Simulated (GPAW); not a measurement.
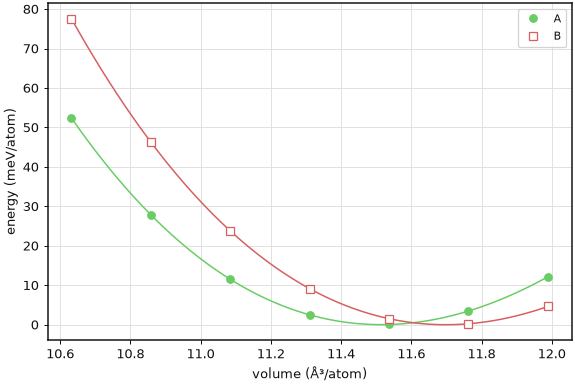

The figure compares two calculations of the energy against volume, each curve from its own zero. The first is for GaN, space group P6_3mc (No. 186).

The cell holds 4 atoms.

How it was computed, with GPAW 26.7.0: PAW DFT in plane waves, on a grid or in atomic orbitals, no spin polarisation; energies at scaled volumes of the given cell, shape and fractions fixed, counted from the fit's minimum, third-order Birch-Murnaghan fit. Level: r2SCAN.

| setting | value |
| --- | --- |
| k mesh | 8×8×4 |
| occupations | Fermi–Dirac |
| smearing width | 0.05 eV |
| potentials | GPAW PAW data sets (gpaw data 1.2.1) |
| wave cutoff | 800 eV |
| program settings | basis pw |

In the second, the level changes from r2SCAN to LDA.

Which of A and B is the second calculation, and what did the change do?

A. The equilibrium volume falls from 11.70 to 11.51 Å³/atom (−1.6 %) and the bulk modulus hardly changes (214 and 214 GPa).

For r2SCAN, limits of the calculation: the atomic fractions, and in a volume scan the shape, are frozen while scaling, which makes layered, chain and framework solids too stiff.

For LDA, limits of the calculation: the atomic fractions, and in a volume scan the shape, are frozen while scaling, which makes layered, chain and framework solids too stiff.

V0 and the bulk modulus come from third-order Birch–Murnaghan fits.

Wall times with 4 atoms in the input: LDA equation of state, 3.6 min on one thread of Intel Xeon Platinum 8259CL (Skylake/Cascade Lake); r2SCAN equation of state, 3.8 min on 4 MPI ranks of AMD EPYC 7R43 (Zen 3). The times give a sense of scale, and aren't a controlled comparison. The hosts were shared with other jobs, which can slow a run.
